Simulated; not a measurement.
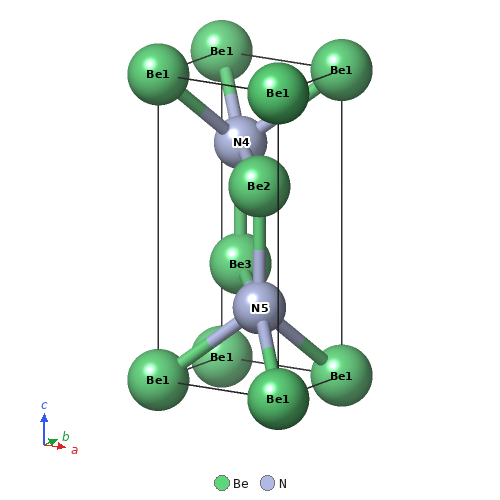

The system is Be₃N₂ (P-3m1, No. 164; 5 atoms in the cell); the picture shows the reference structure. The cell is strained homogeneously, by one strain along x and y and another along z, with fractional coordinates fixed (x along [1 0 0], z along [0 0 1] of the conventional cell). The first coordinate is: strain along x and y; the second: strain along z. The grid has 5 × 5 points. Points are written as (first, second). Energies are in meV/atom, from the lowest grid point. The reference cell is the one listed in the database, not relaxed at this level. Computed with DFT LDA, scalar-relativistic, plane waves, PAW. Settings: cutoff 420 eV, k-mesh 9×9×6 in the order of the run's cell vectors, gaussian smearing 0.05 eV, no spin polarisation.

Its coordinates:

```xyz
5
Lattice="2.8178 0.0000 0.0000 -1.4089 2.4403 0.0000 0.0000 0.0000 4.6670" Properties=species:S:1:pos:R:3 pbc="T T T"
Be    0.0000    0.0000    0.0000
Be    1.4089    0.8134    3.0319
Be    0.0000    1.6268    1.6352
N     0.0000    1.6268    3.4865
N     1.4089    0.8134    1.1805
```

Range: strain along x and y from −3.0 to 3.0 %; strain along z from −3.0 to 3.0 %.

> Predict the map.

The lowest grid point is at (−1.5 %, −1.5 %). It is the only kind of minimum in the scanned range. The highest grid point, (3.0 %, 3.0 %), lies 77.5 meV/atom above the lowest. The gap on the k-mesh is 4.4 eV at the lowest point and runs from 4.0 to 4.5 eV over the map.

| strain along z ↓, strain along x and y → | −3.0 | −1.5 | 0.0 | 1.5 | 3.0 |
| --- | --- | --- | --- | --- | --- |
| 3.0 | 22.8 | 18.6 | 27.3 | 47.4 | 77.5 |
| 1.5 | 14.1 | 8.8 | 16.5 | 35.5 | 64.6 |
| 0.0 | 8.9 | 2.5 | 9.0 | 26.9 | 54.8 |
| −1.5 | 7.8 | 0.0 | 5.1 | 21.7 | 48.4 |
| −3.0 | 10.9 | 1.6 | 5.3 | 20.5 | 45.8 |

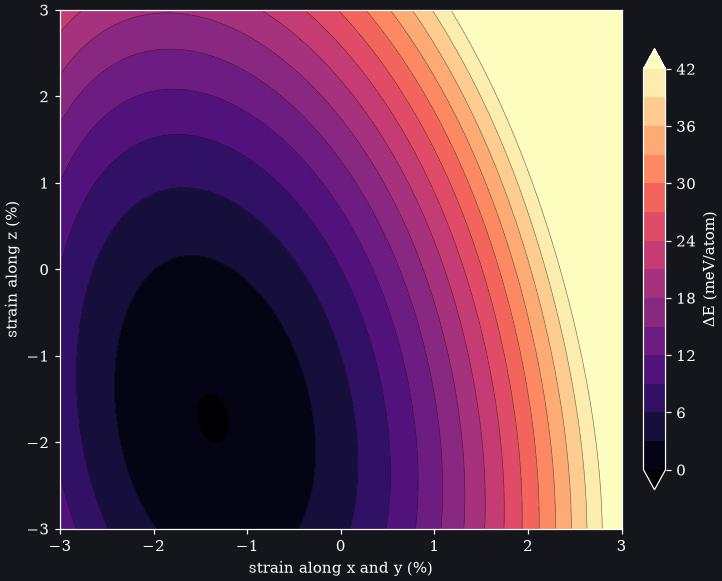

In the figure: filled contours, one colour for all values above the top of the scale. Between grid points the surface is interpolated.
